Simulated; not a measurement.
# Run report: AlP, geometry relaxation (part 1 of 3)

The run: geometry relaxation of AlP (slab, 16 atoms in the cell). Method and program: DFT PBEsol, scalar-relativistic, plane waves, PAW, no spin polarisation.

The structure derives from an entry of the Crystallography Open Database. The input holds or restrains some coordinates. It belongs to a series of runs on one base structure; here: lower part held, upper part relaxed from the bulk's places. Figures and captions count atoms from 1; the log counts them from 0 in places.

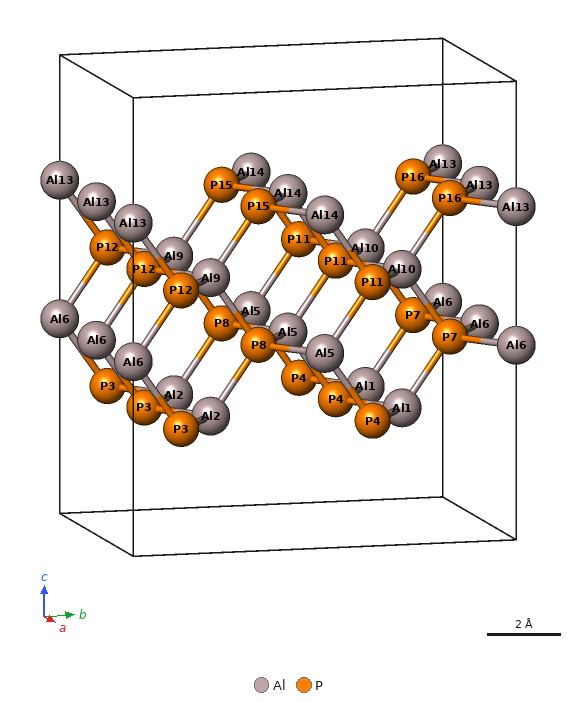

Fig. 1: The starting structure (ball-and-stick view of the 2 × 1 repeat of the cell, with the vacuum cut short, seen slightly off an axis; atoms are numbered from 1 in the order of the input). An atom can appear more than once, as a periodic image.

Input file:
```yaml
crystal:
  lattice:
    - [3.8681183878, 0.0, 0.0]
    - [0.0, 10.9406909697, 0.0]
    - [0.0, 0.0, 20.8021775816]
  atoms:
    - { symbol: Al, position: [0.5, 0.75, 0.3605391777] }
    - { symbol: Al, position: [0.5, 0.25, 0.3605391777] }
    - { symbol: P, position: [0.0, 0.125, 0.3605391777] }
    - { symbol: P, position: [0.0, 0.625, 0.3605391777] }
    - { symbol: Al, position: [0.0, 0.5, 0.4535130592] }
    - { symbol: Al, position: [0.0, 0.0, 0.4535130592] }
    - { symbol: P, position: [0.5, 0.875, 0.4535130592] }
    - { symbol: P, position: [0.5, 0.375, 0.4535130592] }
    - { symbol: Al, position: [0.5, 0.25, 0.5464869408] }
    - { symbol: Al, position: [0.5, 0.75, 0.5464869408] }
    - { symbol: P, position: [0.0, 0.625, 0.5464869408] }
    - { symbol: P, position: [0.0, 0.125, 0.5464869408] }
    - { symbol: Al, position: [0.0, 0.0, 0.6394608223] }
    - { symbol: Al, position: [0.0, 0.5, 0.6394608223] }
    - { symbol: P, position: [0.5, 0.375, 0.6394608223] }
    - { symbol: P, position: [0.5, 0.875, 0.6394608223] }
basis:
  ecutwfc: 420
kpoints:
  mp_grid: { grid: [7, 3, 1] }
hamiltonian:
  xc: pbesol
scf:
  occupations: { method: gaussian, width: 0.05 }
output:
  forces: true
  eigenvalues: true
  write_density: true
  write_potential: true
  elf: true
  volumetric_format: npy
relax:
  adjacent_minimum: "off"
  f_tol: 0.02
  max_steps: 90
  constraints: [{ sites: [0, 1, 2, 3, 4, 5, 6, 7] }]
efield:
  axis: 3
  dipole_correction: true
  ramp_width: 0.04
```

Hardware: 2 threads of Arm Neoverse V2, 24 GiB of memory available, shared host.

Run as:
```bash
dft run input.yaml --threads 2 --pin off --max-ram 5120MiB --backend cpu --events-out ev --progress --plain --runs-dir out
```

What the program printed:
```
Engine: dft, aarch64-unknown-linux-gnu
Pseudopotentials: kind: paw
Pseudopotential: Al, paw, valence charge 3, recommended cutoff 420 eV (normal), Al.paw
Pseudopotential: P, paw, valence charge 5, recommended cutoff 420 eV (normal), P.paw
Functional definition: PBEsol
  exchange = pbesol_x
  correlation = pbesol_c
Crystal: 16 atoms, lattice volume = 880.346 Å³
Basis set: ecut = 420 eV, 17253 PW (Γ), exchange–correlation on 54×150×288 points (8 copies of the dense FFT grid, shifted against one another)
Bands: 48, of which v1, the nominal top of the filled ones, is band 32 counted from 1 (31 counted from 0)
Symmetry: 4 space group operations
k-points: 8 of 21 (time reversal used)
Non-local potential: Al, projectors of the file, l = 0: 2, l = 1: 2, l = 2: 1
Non-local potential: P, projectors of the file, l = 0: 2, l = 1: 2, l = 2: 2
PAW form: soft (Blöchl's): semilocal exchange-correlation on the pseudo side does not see the compensation charge
PAW frozen core: Al, regenerated for the run's functional, and the local potential with it (the file was generated under x = pbe(κ = 0.804, μ = 0.2195149727645171), c = pbe(β = 0.06672455060314922))
PAW frozen core: P, regenerated for the run's functional, and the local potential with it (the file was generated under x = pbe(κ = 0.804, μ = 0.2195149727645171), c = pbe(β = 0.06672455060314922))
PAW one-centre angular grid: Al, 110 points (default); XC on 64 Gauss nodes
PAW one-centre angular grid: P, 110 points (default); XC on 64 Gauss nodes
Initial density: superposition of atomic densities (neutral atoms: chi_scale 0, normalization atom), corrected by the library's trained network
Initial wavefunctions: pseudopotential atomic-orbital guess
Functional: x = pbesol(κ = 0.804, μ = 0.12345679012345678), c = pbesol(β = 0.046)
SCF iter   1: F=—  HF=-10118.002973 eV  |F-HF|=—  |Δ(HF+E_count)|=         —  Δρ=1.73e-3  dr2=3.68e-2  ethr=1.77e-3  p=0.000 e·Å  D=1.47e-14 V/Å  ΔV_dip=-0.00 eV  dr2_dipole=1.66e-7  V_vac-E_F(+/−)=4.47/4.47 eV  ⟨swp⟩=10.4  Hψ=2492  notcnv=0  defer=18
efield: sawtooth ramp at fractional position 0.9800 (placed from the atoms, in the widest stretch of the axis that holds none; the zero of the levels goes with the place), width 0.0400; the density the first Hamiltonian is built on has a dipole p = 0.000 e·Å; the dipole correction subtracts the counter field D = 1.47e-14 V/Å, which shifts the + side's vacuum level by -0.00 eV against the − side's; the planar-averaged density in the ramp window peaks in size at 1.8e-5 e/Å³
preconditioner: auto → Resta (q_TF=auto, 1.763 Å⁻¹)  ε∞=2.8  [insulator: Δε(μ)=1.060 eV  Ē_g=7.525 eV  σ=0.050 eV  W_gap=1.00  n_scr=78 (ndim 8)  ℏωp=10.0 eV  f_vac=0.517  D(μ)=0.00/eV (n_scr^D=0)  ε∞_Penn≈2.8  vacuum switching on, ρ_ref=4.1e-3 e/Å³]
SCF iter   2: F=—  HF=-10118.004740 eV  |F-HF|=—  |Δ(HF+E_count)|=   1.77e-3  Δρ=8.55e-4  dr2=1.00e-2  ethr=5.74e-5  p=0.000 e·Å  D=4.83e-5 V/Å  ΔV_dip=-0.00 eV  dr2_dipole=1.07e-6  V_vac-E_F(+/−)=4.46/4.46 eV  ⟨swp⟩=2.4  Hψ=705  notcnv=0  defer=70
SCF iter   3: F=—  HF=-10118.007446 eV  |F-HF|=—  |Δ(HF+E_count)|=   2.71e-3  Δρ=3.28e-4  dr2=5.43e-3  ethr=1.57e-5  p=-0.001 e·Å  D=-2.03e-4 V/Å  ΔV_dip=0.00 eV  dr2_dipole=1.91e-5  V_vac-E_F(+/−)=4.42/4.41 eV  ⟨swp⟩=2.2  Hψ=485  notcnv=0  defer=70
SCF iter   4: F=—  HF=-10118.006728 eV  |F-HF|=—  |Δ(HF+E_count)|=   7.18e-4  Δρ=9.27e-5  dr2=1.57e-4  ethr=8.49e-6  p=0.001 e·Å  D=2.19e-4 V/Å  ΔV_dip=-0.00 eV  dr2_dipole=2.14e-5  V_vac-E_F(+/−)=4.42/4.43 eV  ⟨swp⟩=2.0  Hψ=417  notcnv=0  defer=70
SCF iter   5: F=—  HF=-10118.006848 eV  |F-HF|=—  |Δ(HF+E_count)|=   1.20e-4  Δρ=5.68e-5  dr2=4.27e-4  ethr=2.45e-7  p=-0.003 e·Å  D=-7.06e-4 V/Å  ΔV_dip=0.01 eV  dr2_dipole=2.23e-4  V_vac-E_F(+/−)=4.43/4.41 eV  ⟨swp⟩=3.1  Hψ=646  notcnv=0  defer=72
SCF iter   6: F=—  HF=-10118.006806 eV  |F-HF|=—  |Δ(HF+E_count)|=   4.19e-5  Δρ=2.03e-5  dr2=1.08e-5  ethr=2.45e-7  p=0.000 e·Å  D=8.91e-5 V/Å  ΔV_dip=-0.00 eV  dr2_dipole=3.27e-6  V_vac-E_F(+/−)=4.42/4.42 eV  ⟨swp⟩=2.0  Hψ=420  notcnv=0  defer=75
iter 7 did not close the SCF: its close was put off until two iterations running show no level that it waits for move by more than its bar (scf_convergence_deferred on its scf_iter line)
SCF iter   7: F=-10118.006812 eV  HF=-10118.006812 eV  |F-HF|=2.30e-7  |Δ(HF+E_count)|=   5.36e-6  Δρ=4.46e-6  dr2=4.69e-7  ethr=1.56e-8  p=0.000 e·Å  D=4.79e-6 V/Å  ΔV_dip=-0.00 eV  dr2_dipole=2.97e-8  V_vac-E_F(+/−)=4.42/4.42 eV  ⟨swp⟩=29.8  Hψ=4323  notcnv=0
iter 8 did not close the SCF: its close was put off until two iterations running show no level that it waits for move by more than its bar (scf_convergence_deferred on its scf_iter line)
SCF iter   8: F=-10118.006812 eV  HF=-10118.006812 eV  |F-HF|=1.19e-8  |Δ(HF+E_count)|=   4.31e-7  Δρ=1.42e-6  dr2=4.53e-8  ethr=7.34e-10  p=0.000 e·Å  D=9.23e-8 V/Å  ΔV_dip=-0.00 eV  dr2_dipole=7.35e-11  V_vac-E_F(+/−)=4.42/4.42 eV  ⟨swp⟩=14.1  Hψ=2915  notcnv=0
SCF iter   9: F=-10118.006812 eV  HF=-10118.006812 eV  |F-HF|=2.30e-9  |Δ(HF+E_count)|=   2.93e-8  Δρ=5.65e-7  dr2=8.13e-9  ethr=7.08e-11  p=-0.000 e·Å  D=-7.10e-7 V/Å  ΔV_dip=0.00 eV  dr2_dipole=2.43e-10  V_vac-E_F(+/−)=4.42/4.42 eV  ⟨swp⟩=9.4  Hψ=2610  notcnv=0
SCF 1 converged in 9 iterations: F = -10118.006812 eV  dr2 = 8.13e-9
  greatest PAW one-centre occupation: 0.787 electrons in one spin orbital (limit 2), on the P atom at site 3 (counted from 0), in its partial waves of l = 0
relax step   1: F+E_penalty+E_count = -10118.00681203 eV  Δ(F+E_penalty+E_count) = +0.000e0 eV  max|allowed force component| = 1.495e0 eV/Å  Δτ_max = 0.0000 Å  (9 SCF iters, dr2 threshold 1.00e-5 eV, accepted)
Initial density: handed on by an earlier stage of this run
Initial wavefunctions: those handed on with the density
iter 1 solved again at ethr=1.30e-4 eV; its pass at ethr=3.10e-3 eV (dr2=8.32e-2 eV) is discarded
SCF iter   1: F=—  HF=-10118.797956 eV  |F-HF|=—  |Δ(HF+E_count)|=         —  Δρ=2.52e-3  dr2=8.28e-2  ethr=1.30e-4  p=-0.000 e·Å  D=-7.64e-7 V/Å  ΔV_dip=0.00 eV  dr2_dipole=2.57e-3  V_vac-E_F(+/−)=4.36/4.36 eV  ⟨swp⟩=2.0  Hψ=1825  notcnv=0  defer=88
efield: sawtooth ramp at fractional position 0.9800 (handed on by an earlier solve), width 0.0400; the density the first Hamiltonian is built on has a dipole p = -0.000 e·Å; the dipole correction subtracts the counter field D = -7.64e-7 V/Å, which shifts the + side's vacuum level by +0.00 eV against the − side's; the planar-averaged density in the ramp window peaks in size at 2.8e-7 e/Å³
preconditioner: auto → Resta (q_TF=auto, 1.763 Å⁻¹)  ε∞=2.7  [insulator: Δε(μ)=1.156 eV  Ē_g=7.629 eV  σ=0.050 eV  W_gap=1.00  n_scr=78 (ndim 8)  ℏωp=10.0 eV  f_vac=0.525  D(μ)=0.00/eV (n_scr^D=0)  ε∞_Penn≈2.7  vacuum switching on, ρ_ref=4.2e-3 e/Å³]
SCF iter   2: F=—  HF=-10118.794817 eV  |F-HF|=—  |Δ(HF+E_count)|=   3.14e-3  Δρ=1.26e-3  dr2=1.97e-2  ethr=1.29e-4  p=-0.033 e·Å  D=-6.74e-3 V/Å  ΔV_dip=0.14 eV  dr2_dipole=3.38e-4  V_vac-E_F(+/−)=4.51/4.37 eV  ⟨swp⟩=2.1  Hψ=462  notcnv=0  defer=88
SCF iter   3: F=—  HF=-10118.800548 eV  |F-HF|=—  |Δ(HF+E_count)|=   5.73e-3  Δρ=5.77e-4  dr2=2.02e-2  ethr=3.08e-5  p=-0.014 e·Å  D=-2.94e-3 V/Å  ΔV_dip=0.06 eV  dr2_dipole=1.01e-2  V_vac-E_F(+/−)=4.46/4.40 eV  ⟨swp⟩=2.1  Hψ=502  notcnv=0  defer=88
SCF iter   4: F=—  HF=-10118.799194 eV  |F-HF|=—  |Δ(HF+E_count)|=   1.35e-3  Δρ=2.38e-4  dr2=3.51e-3  ethr=3.08e-5  p=-0.056 e·Å  D=-1.15e-2 V/Å  ΔV_dip=0.24 eV  dr2_dipole=1.19e-3  V_vac-E_F(+/−)=4.61/4.37 eV  ⟨swp⟩=2.0  Hψ=438  notcnv=0  defer=92
SCF iter   5: F=—  HF=-10118.799174 eV  |F-HF|=—  |Δ(HF+E_count)|=   2.04e-5  Δρ=9.57e-5  dr2=1.79e-4  ethr=5.49e-6  p=-0.050 e·Å  D=-1.02e-2 V/Å  ΔV_dip=0.21 eV  dr2_dipole=7.05e-7  V_vac-E_F(+/−)=4.60/4.38 eV  ⟨swp⟩=1.5  Hψ=454  notcnv=0  defer=92
SCF iter   6: F=-10118.799292 eV  HF=-10118.799273 eV  |F-HF|=1.84e-5  |Δ(HF+E_count)|=   9.97e-5  Δρ=3.89e-5  dr2=3.15e-5  ethr=1.56e-7  p=-0.051 e·Å  D=-1.05e-2 V/Å  ΔV_dip=0.22 eV  dr2_dipole=1.32e-7  V_vac-E_F(+/−)=4.60/4.38 eV  ⟨swp⟩=28.1  Hψ=4959  notcnv=0
SCF 2 converged in 6 iterations: F = -10118.799292 eV  dr2 = 3.15e-5
  greatest PAW one-centre occupation: 0.790 electrons in one spin orbital (limit 2), on the P atom at site 15 (counted from 0), in its partial waves of l = 0
relax step   2: F+E_penalty+E_count = -10118.79929163 eV  Δ(F+E_penalty+E_count) = -7.925e-1 eV  max|allowed force component| = 9.592e-1 eV/Å  Δτ_max = 0.1949 Å  (6 SCF iters, dr2 threshold 1.00e-4 eV, accepted)
SCF iter   1: F=—  HF=-10119.160995 eV  |F-HF|=—  |Δ(HF+E_count)|=         —  Δρ=2.23e-3  dr2=6.03e-2  ethr=1.09e-3  p=-0.051 e·Å  D=-1.05e-2 V/Å  ΔV_dip=0.22 eV  dr2_dipole=4.76e-4  V_vac-E_F(+/−)=4.60/4.38 eV  ⟨swp⟩=4.8  Hψ=1160  notcnv=0  defer=85
efield: sawtooth ramp at fractional position 0.9800 (handed on by an earlier solve), width 0.0400; the density the first Hamiltonian is built on has a dipole p = -0.051 e·Å; the dipole correction subtracts the counter field D = -1.05e-2 V/Å, which shifts the + side's vacuum level by +0.22 eV against the − side's; the planar-averaged density in the ramp window peaks in size at 1.5e-7 e/Å³
preconditioner: auto → Resta (q_TF=auto, 1.763 Å⁻¹)  ε∞=2.7  [insulator: Δε(μ)=1.121 eV  Ē_g=7.673 eV  σ=0.050 eV  W_gap=1.00  n_scr=78 (ndim 8)  ℏωp=10.0 eV  f_vac=0.529  D(μ)=0.00/eV (n_scr^D=0)  ε∞_Penn≈2.7  vacuum switching on, ρ_ref=4.3e-3 e/Å³]
SCF iter   2: F=—  HF=-10119.165118 eV  |F-HF|=—  |Δ(HF+E_count)|=   4.12e-3  Δρ=1.19e-3  dr2=1.67e-2  ethr=9.43e-5  p=-0.066 e·Å  D=-1.35e-2 V/Å  ΔV_dip=0.28 eV  dr2_dipole=2.98e-4  V_vac-E_F(+/−)=4.67/4.39 eV  ⟨swp⟩=2.0  Hψ=629  notcnv=0  defer=90
SCF iter   3: F=—  HF=-10119.172555 eV  |F-HF|=—  |Δ(HF+E_count)|=   7.44e-3  Δρ=3.74e-4  dr2=5.12e-3  ethr=2.61e-5  p=-0.089 e·Å  D=-1.83e-2 V/Å  ΔV_dip=0.38 eV  dr2_dipole=3.17e-6  V_vac-E_F(+/−)=4.76/4.38 eV  ⟨swp⟩=2.0  Hψ=556  notcnv=0  defer=90
SCF iter   4: F=—  HF=-10119.172614 eV  |F-HF|=—  |Δ(HF+E_count)|=   5.89e-5  Δρ=1.31e-4  dr2=5.82e-4  ethr=8.01e-6  p=-0.091 e·Å  D=-1.86e-2 V/Å  ΔV_dip=0.39 eV  dr2_dipole=6.91e-5  V_vac-E_F(+/−)=4.79/4.40 eV  ⟨swp⟩=2.0  Hψ=433  notcnv=0  defer=90
SCF iter   5: F=—  HF=-10119.172723 eV  |F-HF|=—  |Δ(HF+E_count)|=   1.09e-4  Δρ=5.94e-5  dr2=2.00e-4  ethr=9.09e-7  p=-0.097 e·Å  D=-1.99e-2 V/Å  ΔV_dip=0.41 eV  dr2_dipole=7.10e-5  V_vac-E_F(+/−)=4.81/4.40 eV  ⟨swp⟩=2.0  Hψ=500  notcnv=0  defer=90
SCF iter   6: F=—  HF=-10119.172740 eV  |F-HF|=—  |Δ(HF+E_count)|=   1.71e-5  Δρ=2.95e-5  dr2=6.55e-5  ethr=3.12e-7  p=-0.093 e·Å  D=-1.92e-2 V/Å  ΔV_dip=0.40 eV  dr2_dipole=3.16e-5  V_vac-E_F(+/−)=4.80/4.40 eV  ⟨swp⟩=2.1  Hψ=439  notcnv=0  defer=90
SCF iter   7: F=-10119.172736 eV  HF=-10119.172742 eV  |F-HF|=6.70e-6  |Δ(HF+E_count)|=   2.00e-6  Δρ=1.24e-5  dr2=8.30e-6  ethr=8.99e-8  p=-0.095 e·Å  D=-1.94e-2 V/Å  ΔV_dip=0.40 eV  dr2_dipole=4.30e-6  V_vac-E_F(+/−)=4.80/4.40 eV  ⟨swp⟩=28.5  Hψ=4960  notcnv=0
SCF 3 converged in 7 iterations: F = -10119.172736 eV  dr2 = 8.30e-6
  greatest PAW one-centre occupation: 0.795 electrons in one spin orbital (limit 2), on the P atom at site 15 (counted from 0), in its partial waves of l = 0
relax step   3: F+E_penalty+E_count = -10119.17273553 eV  Δ(F+E_penalty+E_count) = -3.734e-1 eV  max|allowed force component| = 3.785e-1 eV/Å  Δτ_max = 0.1948 Å  (7 SCF iters, dr2 threshold 5.75e-5 eV, accepted)
```

The PBEsol relaxation behind this (16 atoms in its input) took 1.7 min of wall time on 2 threads of Arm Neoverse V2. The machine was shared, so the time is rough. The program was a development build.
